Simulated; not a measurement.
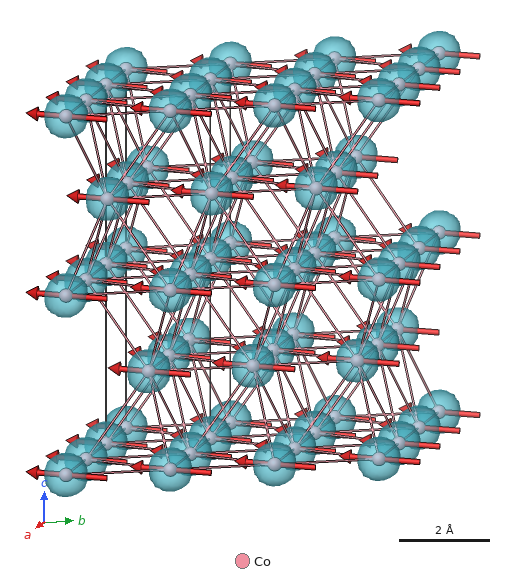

The picture shows: Co. Isosurface of the size of the magnetisation density at 0.8 e/Å³ (cyan), with the spin moments of the magnetic sites as arrows; seen slightly off an axis.

Space group P6₃/mmc; a cell that goes back to a database of computed crystals (as listed there, or changed since), not necessarily the ambient phase; computed pressure about 3 GPa in this cell; the program warned that a starting moment wasn't kept.

The calculation used Kohn-Sham DFT of a periodic cell, PBE, built-in PAW.

Core electrons are frozen (PAW), and the valence fields are smoothed inside the atomic spheres.

```
CELL_PARAMETERS angstrom
2.47056 0.00000 0.00000
-1.23528 2.13957 0.00000
0.00000 0.00000 8.08823
ATOMIC_POSITIONS crystal
Co 0.66667 0.33333 0.75000
Co 0.00000 0.00000 0.50000
Co 0.33333 0.66667 0.25000
Co 0.00000 0.00000 0.00000
```

Q: How are the spin moments arranged, and how large are they?

A: Spin moments: Co 1.6 μB. All point the same way (ferromagnetic), along [−1 −2 0] of the cell.

Cost: the PBE single point behind this (4 atoms in its input) took 94 s (wall time) on 2 threads of Arm Neoverse V1, with a peak memory of 0.64 GiB. The command was `dft run input.yaml --threads 2 --pin off --max-ram 5632MiB --backend cpu --events-out ev --progress --plain --runs-dir out`. The host was shared, and the program was a development build.
